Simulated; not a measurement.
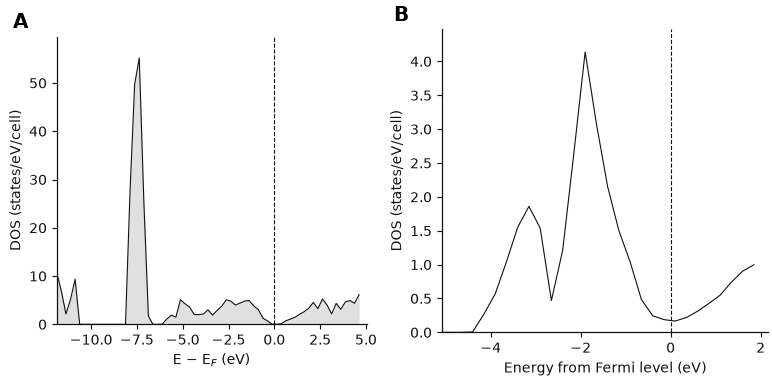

Two computed total densities of states (energies from the Fermi level, put mid-gap where there is a gap).

> Match each plot to its system.
1. YAs, space group Fm-3m, 2 atoms in the cell, a database entry, rescaled; PBE, the program
2. RbZn₄As₃, space group R-3m, 8 atoms in the cell; r2SCAN, the program

A is 2 (RbZn₄As₃: gap 0.3 eV, 8 atoms in the cell); B is 1 (YAs: metal, 2 atoms in the cell).

Of two timed runs behind this (inputs of 2 to 8 atoms), the shorter took 12 s of wall time and the longer 3 min, on one thread (processor not recorded). The program was a development build.
